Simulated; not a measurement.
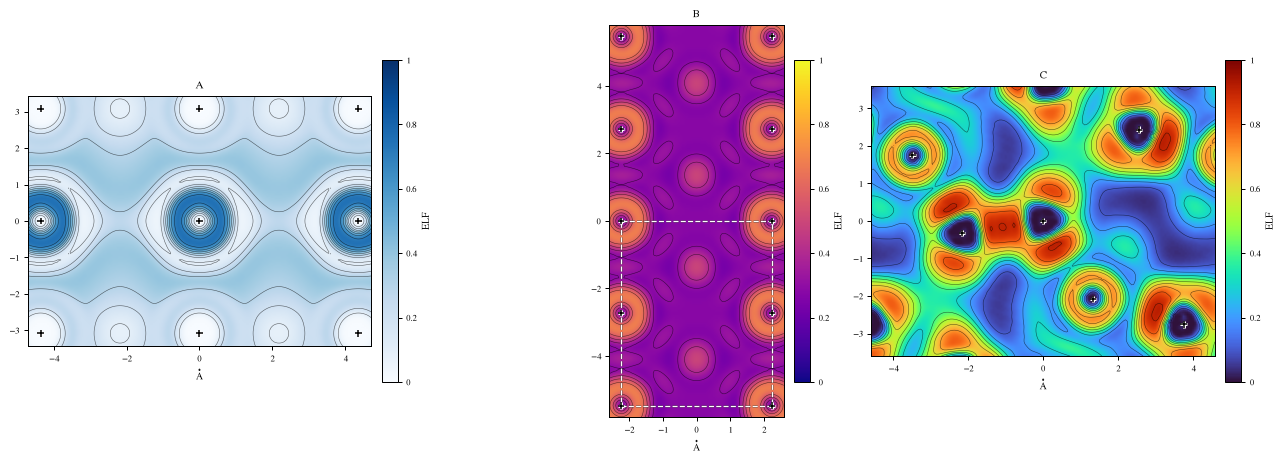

The electron localisation function of 3 systems, each on a plane through atoms (crosses mark nuclei in the plane).

Computed with an electronic-structure code, DFT PBEsol, scalar-relativistic, plane waves, PAW.

System 1: ScIn$_{3}$, the (110) plane of the conventional cell. Space group Pm-3m; changed on purpose from its base cell (volume × 0.94); computed pressure about 5 GPa in this cell.

```
CELL_PARAMETERS angstrom
4.36082 0.00000 0.00000
0.00000 4.36082 0.00000
0.00000 0.00000 4.36082
ATOMIC_POSITIONS crystal
Sc 0.00000 0.00000 0.00000
In 0.00000 0.50000 0.50000
In 0.50000 0.00000 0.50000
In 0.50000 0.50000 0.00000
```

System 2: P$_{2}$W, the (010) plane of the conventional cell. Space group C2/m.

```
P W
1.0
     8.45645    0.00000    0.00323
     0.00000    3.14720    0.00000
    -3.64011    0.00000    6.50050
P W
8 4
Direct
  0.13856 0.00000 0.02461
  0.63856 0.50000 0.02461
  0.36144 0.50000 0.97539
  0.86144 0.00000 0.97539
  0.10123 0.50000 0.39942
  0.60123 0.00000 0.39942
  0.39877 0.00000 0.60058
  0.89877 0.50000 0.60058
  0.34240 0.50000 0.29381
  0.84240 0.00000 0.29381
  0.15760 0.00000 0.70619
  0.65760 0.50000 0.70619
```

System 3: Ir, the (11̄0) plane of the standardised cell. Space group P2₁/m; a structure from a database of computed crystals, not necessarily the ambient phase; changed on purpose from its base cell (strain +0.0150 x Voigt [0, 0, 0, 0, 0, 1], atoms carried along); computed pressure about −12 GPa in this cell; computed without spin polarisation.

```xyz
4
Lattice="1.3936 2.3931 0.0000 -4.1092 2.3518 0.0000 0.0000 0.0000 4.4623" Properties=species:S:1:pos:R:3 pbc="T T T"
Ir   -1.3697    0.7839    1.1156
Ir   -2.7275    3.1564    1.1156
Ir   -2.7395    1.5679    3.3467
Ir    0.0119    1.5885    3.3467
```

Question: Which map belongs to which system?

Answer: Panel A is system 1, ScIn$_{3}$: the plane holds Sc and In. Sc–In (3.08 Å): the ELF is about 0.30 at the midpoint. Panel B is system 3, Ir: the plane holds Ir. Ir–Ir (2.73 Å): the ELF is about 0.35 at the midpoint (no localised pair shows between them). Panel C is system 2, P$_{2}$W: the plane holds P and W. P–P (2.19 Å): the ELF peaks at about 0.90 between the atoms.

Wall-clock times: PBEsol single point (2 runs, 2 to 4 atoms), 12 to 32 s each; PBEsol cell relaxation (6 atoms), 5.1 min. They ran on one thread of Arm Neoverse V1 or Arm Neoverse V2. Launch command: `dft run input.yaml --threads 1 --pin off --max-ram 2560MiB --backend cpu --events-out ev --progress --plain --runs-dir out`. Each time covers all that its run computed. The hosts were shared with other jobs. The program was a development build.
